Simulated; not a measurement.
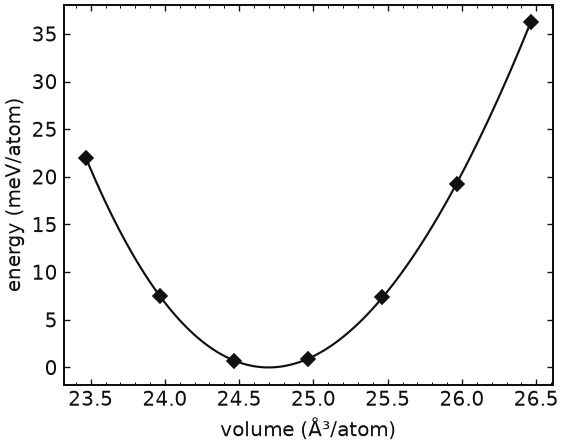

Plotted: energy against volume.

Method: all-electron LAPW DFT, no spin polarisation; energies at scaled volumes of the given cell, shape and fractions fixed, counted from the fit's minimum, third-order Birch-Murnaghan fit. Level: PBEsol.

Question: For which of these solids was it computed?
A. ZrH₂, Fm-3m (No. 225)
B. Te₂Mo, P6_3/mmc (No. 194)
C. Cu, I4/mmm (No. 139)

Answer: B, Te₂Mo: energy from 0.72 meV/atom to 36.23 meV/atom, V0 24.7 Å³/atom, B0 105 GPa. The others give: ZrH₂, energy from 0.16 meV/atom to 32.45 meV/atom, V0 9.007 Å³/atom, B0 143 GPa; Cu, energy from 0.42 meV/atom to 24.42 meV/atom, V0 11.36 Å³/atom, B0 165 GPa.

For Cu, limits of the calculation: the atomic fractions, and in a volume scan the shape, are frozen while scaling, which makes layered, chain and framework solids too stiff.

For Te₂Mo, limits of the calculation: the atomic fractions, and in a volume scan the shape, are frozen while scaling, which makes layered, chain and framework solids too stiff.

Cost: 3 timed runs behind this (PBEsol equation of state) took 23 s to 3.2 min of wall time each, on 1 to 4 threads of Arm Neoverse V1 or Arm Neoverse V2. The hosts were shared, so the times are rough. The program was a development build.
